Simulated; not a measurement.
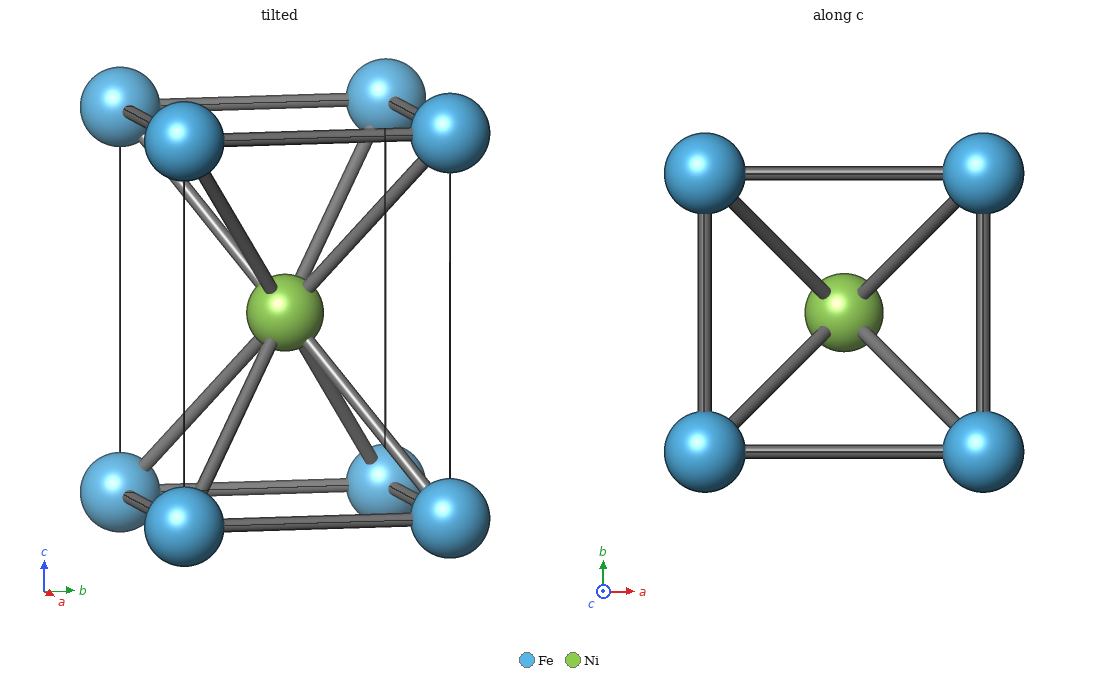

We look at a ball-and-stick model of the crystal slightly off an axis and along the c axis. Atoms at the boundary of the conventional unit cell (the box) are drawn once for each face, edge or corner they touch. Cell: a = 2.52 Å, b = 2.52 Å, c = 3.58 Å, α = 90.00°, β = 90.00°, γ = 90.00°.

The model was built from a structure as deposited in the Crystallography Open Database. Earlier steps of the study may have refined or changed the cell and positions. A calculation with the program used it as input.

**In words:**

The compound is FeNi. The symmetry is that of P4/mmm (No. 123), on a primitive tetragonal lattice. Type of structure: CuAu (L1₀) type. One cell contains 1 Fe, 1 Ni, 2 atoms in all. The neighbours of Fe are eight Ni and four Fe in a cuboctahedral arrangement (about 2.5 Å to Ni, 2.5 Å to Fe). Ni is coordinated by eight Fe and four Ni in a cuboctahedral arrangement (about 2.5 Å to Fe, 2.5 Å to Ni). The bonds build a three-dimensional framework.

Results below were computed with DFT PBE, scalar-relativistic, plane waves, PAW; the settings were a 420 eV plane-wave basis, 22×22×16 k-mesh, Gaussian smearing of 0.1 eV, collinear spins.

**Which atoms carry magnetic moments in this run, and how do they order?**

The state reached is ferromagnetic. Sizes: Fe 2.7 μB and Ni 0.7 μB; net moment 3.3 μB in the run's cell of 2 atoms.

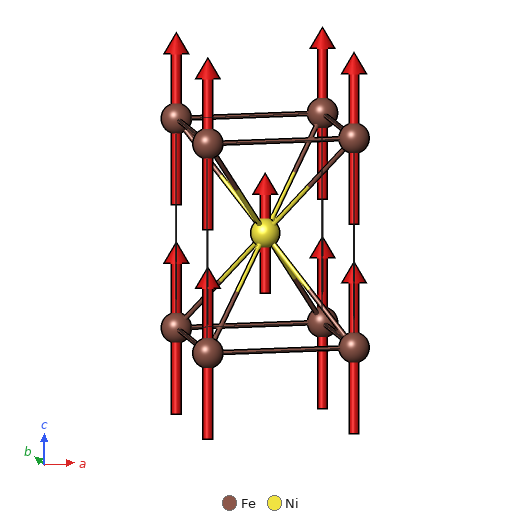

Site moments above 0.25 μB as arrows, small induced ones on non-metal atoms left out (red along the largest or up, blue against, purple across). The run's cell of 2 atoms is drawn.

**What is the band gap, if any?**

A metal: bands cross the Fermi level.

**What are the atomic charges by Bader's partition?**

Fe +0.25 e; Ni -0.25 e.

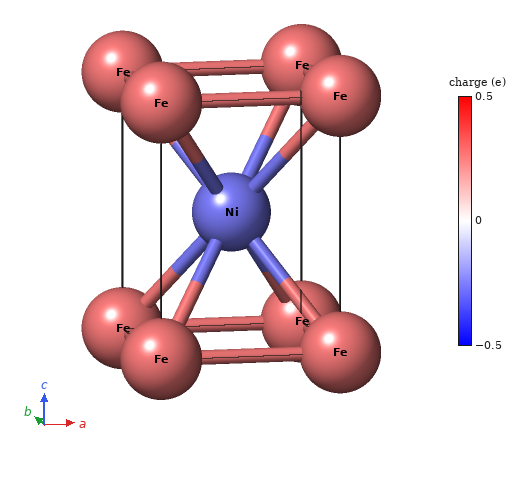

The atoms coloured by those charges. The run's cell of 2 atoms is drawn.

**Are forces and stress small enough to call this relaxed?**

Yes. All forces vanish to within 0.01 eV/Å. The pressure is 0.0 GPa, close to zero.

Cost: the run behind this (2 atoms in its input, 2 SCF iterations) needed 83 s of wall time on one thread of Intel Xeon at 2.7 GHz, with a peak memory of 0.8 GiB. Command: `dft run input.yaml --threads 1 --pin off --max-ram 2560MiB --backend cpu --events-out ev --progress --plain --runs-dir out`. The host was shared, and the program was a development build.
